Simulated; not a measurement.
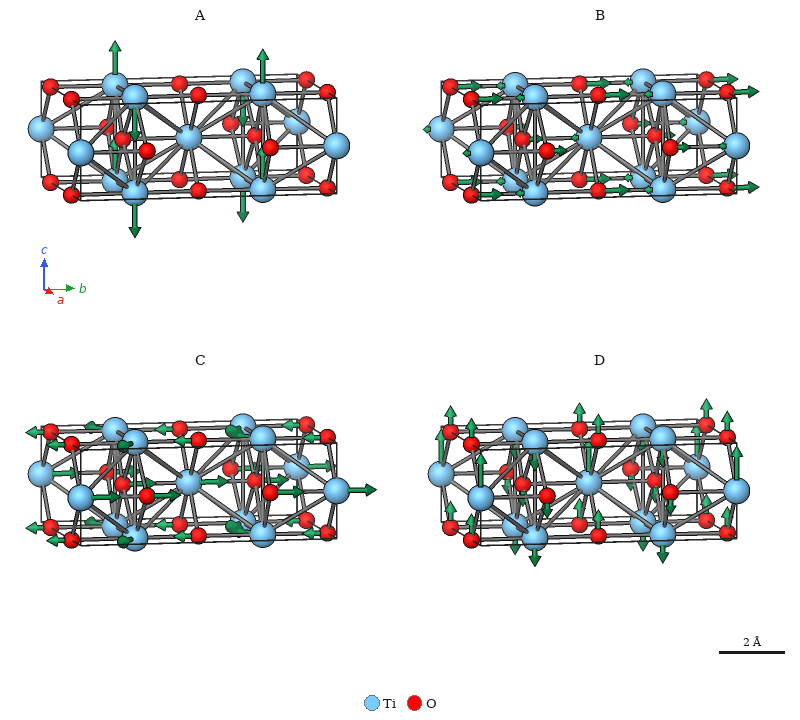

Four optical modes of a crystal of Ti$_{3}$O$_{4}$ at the zone centre, in no order. The green arrows give the relative displacements of the atoms. A ball-and-stick model of the conventional cell (2 times the calculation's cell), seen slightly off an axis. Lengths and directions refer to the drawn axes.

Level of theory: DFT PBEsol, scalar-relativistic, plane waves, PAW. (plane-wave cutoff 420 eV; k-point mesh 8 × 8 × 14; occupations gaussian; smearing width 0.15 eV; no spin polarisation)

Rank the modes by frequency, softest first.

C (194i cm⁻¹), D (182 cm⁻¹), A (218 cm⁻¹), B (534 cm⁻¹). C, B₂u: The kinetic energy is shared as Ti 80 %, O 20 %. D, B₁u: The Ti (2d) and O (4g) sublattices move against the Ti (4e) and O (4j) sublattices, along c; the kinetic energy is shared as Ti 81 %, O 19 %. A, A_u: The Ti (2d) and O (4g) and O (4j) atoms stay at rest; all motion is along c; atoms of one kind move against one another, with no net shift of their sublattice. B, B₂u: The O (4g) and O (4j) sublattices move against the Ti (4e) and Ti (2d) sublattices, along b; it stretches short O–Ti bonds (2.02 Å); the kinetic energy is shared as O 71 %, Ti 29 %. The crystal is metallic in this run.

The PBEsol phonon run behind this took 10 min of wall time on 2 threads of Intel Xeon at 2.5 GHz (Skylake/Cascade Lake), with a peak memory of 1.2 GiB. Command: `dft run input.yaml --threads 2 --pin off --max-ram 5120MiB --backend cpu --events-out ev --progress --plain --runs-dir out`. The host was shared with other jobs. The program was a development build.
